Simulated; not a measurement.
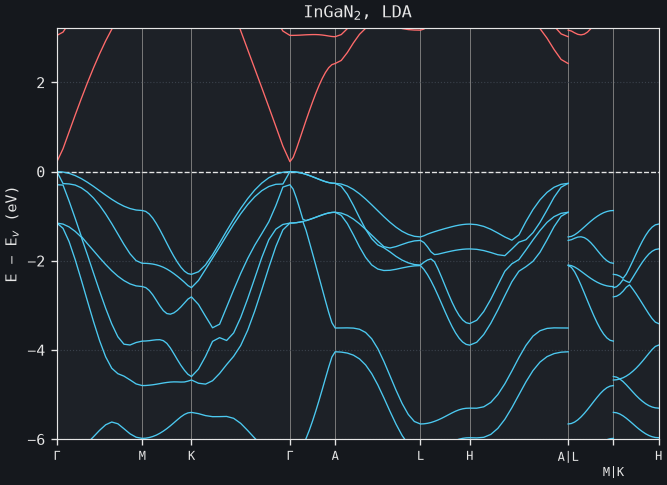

Band structure. Energies are counted from the top of the valence band.

System: InGaN2, space group P3m1, 4 atoms in the cell.

```cif
data_structure
_symmetry_space_group_name_H-M 'P 1'
_symmetry_Int_Tables_number 1
_cell_length_a 3.3993
_cell_length_b 3.3993
_cell_length_c 5.5516
_cell_angle_alpha 90.000
_cell_angle_beta 90.000
_cell_angle_gamma 120.000
_cell_volume 55.56
loop_
_atom_site_label
_atom_site_type_symbol
_atom_site_fract_x
_atom_site_fract_y
_atom_site_fract_z
_atom_site_occupancy
In1 In 0.00000 0.00000 0.99840 1
Ga1 Ga 0.66667 0.33333 0.49536 1
N1 N 0.00000 0.00000 0.60222 1
N2 N 0.66667 0.33333 0.14562 1
```

Method: LDA, built-in PAW, no spin polarisation, no spin-orbit coupling, 9×9×5 k mesh, 420 eV cutoff, Fermi-Dirac smearing of 0.05 eV.

Question: Read off the fundamental gap and say whether it is direct.

Answer: The bands leave a gap. The gap along this path is 0.22 eV and direct: both edges lie at Γ.

Question: What are the direct gaps at A and Γ?

Answer: The direct gaps are 2.69 eV at A and 0.22 eV at Γ.

The PAW data sets were made with another functional. LDA, GGA and most meta-GGA functionals understate gaps. The cell is at −9 GPa in this functional. The cell comes from a database of computed structures, and whether it is the stable form of this composition wasn't checked.

Cost: the LDA band structure behind this (4 atoms in its input) took 5 s of wall time on 2 threads of Intel Xeon 6975P-C (Granite Rapids), with a peak memory of 0.42 GiB. The command was `dft run input.yaml --threads 2 --pin off --max-ram 5632MiB --backend cpu --events-out ev --progress --plain --runs-dir out`. The host was shared, so the time is rough. The program was a development build.
